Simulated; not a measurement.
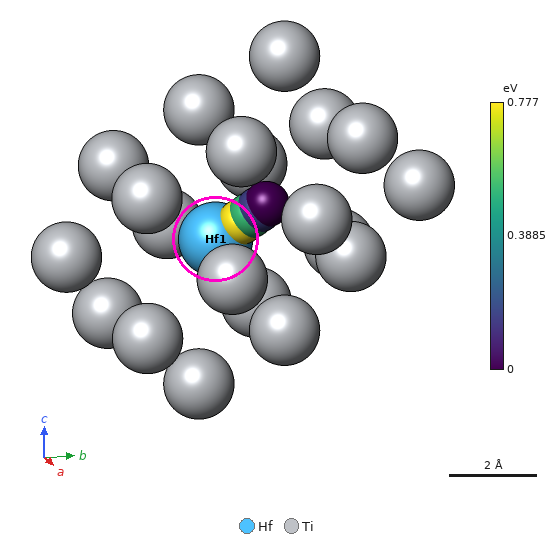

NEB run on a defect cell of composition HfTi₁₄ (15 atoms in the cell). Images are numbered from 0 (start) to 6 (end). The start is drawn whole; smaller spheres mark the moving atoms (Hf) in the later images, joined by lines and coloured by the energy of the image relative to the start. A spheres-only model of the atoms within 4.5 Å of the middle of the path, seen slightly off an axis. The moving atom is ringed, with any periodic copies.

All numbers below come from DFT PBE, scalar-relativistic, plane waves, PAW.

The input:
```yaml
crystal:
  lattice:
    - [6.511011052, 0.0, 0.0]
    - [0.0, 6.511011052, 0.0]
    - [0.0, 0.0, 6.511011052]
  atoms:
    - { symbol: Hf, position: [0.0495963883, 0.0495963883, 0.0495963883] }
    - { symbol: Ti, position: [0.5137816015, 7.33466e-05, 7.33466e-05] }
    - { symbol: Ti, position: [7.33466e-05, 0.5137816015, 7.33466e-05] }
    - { symbol: Ti, position: [7.33466e-05, 7.33466e-05, 0.5137816015] }
    - { symbol: Ti, position: [0.4506171586, 0.4506171586, 0.0485877948] }
    - { symbol: Ti, position: [0.4506171586, 0.0485877948, 0.4506171586] }
    - { symbol: Ti, position: [0.7488199268, 0.2540194866, 0.2540194866] }
    - { symbol: Ti, position: [0.0485877948, 0.4506171586, 0.4506171586] }
    - { symbol: Ti, position: [0.2540194866, 0.7488199268, 0.2540194866] }
    - { symbol: Ti, position: [0.2540194866, 0.2540194866, 0.7488199268] }
    - { symbol: Ti, position: [0.4850954309, 0.4850954309, 0.4850954309] }
    - { symbol: Ti, position: [0.7469824292, 0.7469824292, 0.270875548] }
    - { symbol: Ti, position: [0.7469824292, 0.270875548, 0.7469824292] }
    - { symbol: Ti, position: [0.270875548, 0.7469824292, 0.7469824292] }
    - { symbol: Ti, position: [0.7298584678, 0.7298584678, 0.7298584678] }
basis:
  ecutwfc: 420
  xc_grid: 2
kpoints:
  mp_grid: { grid: [4, 4, 4], shift: [0.5, 0.5, 0.5] }
hamiltonian:
  xc: pbe
scf:
  occupations: { method: gaussian, width: 0.1 }
output:
  forces: true
neb:
  images: 5
  f_tol: 0.05
  max_iterations: 70
  order_check: false
  final_atoms:
    - { symbol: Hf, position: [0.2004022861, 0.2004022861, 0.2004022861] }
    - { symbol: Ti, position: [0.5011807882, -0.0040203204, -0.0040203204] }
    - { symbol: Ti, position: [-0.0040203204, 0.5011807882, -0.0040203204] }
    - { symbol: Ti, position: [-0.0040203204, -0.0040203204, 0.5011807882] }
    - { symbol: Ti, position: [0.5030163101, 0.5030163101, -0.0208745637] }
    - { symbol: Ti, position: [0.5030163101, -0.0208745637, 0.5030163101] }
    - { symbol: Ti, position: [0.736219996, 0.2499266453, 0.2499266453] }
    - { symbol: Ti, position: [-0.0208745637, 0.5030163101, 0.5030163101] }
    - { symbol: Ti, position: [0.2499266453, 0.736219996, 0.2499266453] }
    - { symbol: Ti, position: [0.2499266453, 0.2499266453, 0.736219996] }
    - { symbol: Ti, position: [0.5201425704, 0.5201425704, 0.5201425704] }
    - { symbol: Ti, position: [0.7993823206, 0.7993823206, 0.2014136386] }
    - { symbol: Ti, position: [0.7993823206, 0.2014136386, 0.7993823206] }
    - { symbol: Ti, position: [0.2014136386, 0.7993823206, 0.7993823206] }
    - { symbol: Ti, position: [0.7649053732, 0.7649053732, 0.7649053732] }
```

Run as
```bash
dft run input.yaml --threads 4 --pin off --max-ram 10240MiB --backend cpu --events-out ev --progress --plain --runs-dir out
```

> Describe the path and its energy.

The Hf atom travels furthest, 1.70 Å from end to end, along [1 1 1], on a straight line. At the highest image its nearest neighbour (Ti) is 2.74 Å away, against 2.72 Å at the start, and the surrounding atoms stand up to 0.05 Å off the mean of their end positions. The barrier is about 0.78 eV in both directions, with image 3 at the top; the ends have the same energy. The band converged in 3 iterations. The largest component of the band force went from 0.18 to 0.043 eV/Å. The climbing image converged on the top of the path. Its curvatures weren't checked.

Limits of the set-up: the periodic images lie only 6.5 Å apart, so the values are limited by the cell's size.

Cost: 8.5 min on 4 threads of Intel(R) Xeon(R) Platinum 8488C (Sapphire Rapids), with other jobs on the host, peak memory 4.3 GiB.
